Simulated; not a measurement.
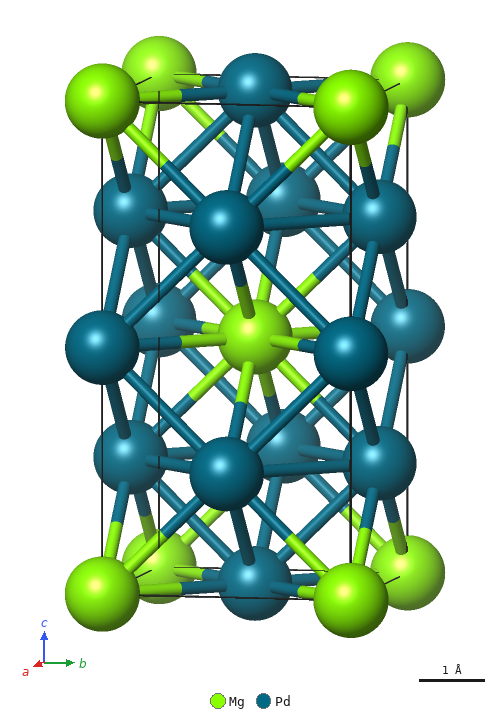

View slightly off an axis, drawn as a ball-and-stick model. The parallelepiped is the conventional unit cell.

**What is the chemical formula?**

MgPd₃. The cell holds 2 Mg, 6 Pd, counting shared atoms by their share.

**What kind of lattice is this?**

Body-centred tetragonal.

**What space-group symmetry does the structure have?**

I4/mmm (No. 139), with Mg on 2a, Pd on 2b and Pd on 4d.

**Describe the environment of the Mg atoms.**

Each Mg has twelve Pd in a cuboctahedral arrangement at about 2.8 Å.

**In how many dimensions do the bonds extend?**

The bonds build a three-dimensional framework.

The cell started as a structure listed in the Materials Project. Earlier steps of the study may have refined or changed the cell and positions. It went into a calculation with the program.

The PBE single point behind this (4 atoms in its input) took 27 s of wall time on 2 threads (processor not recorded). The program was a development build.
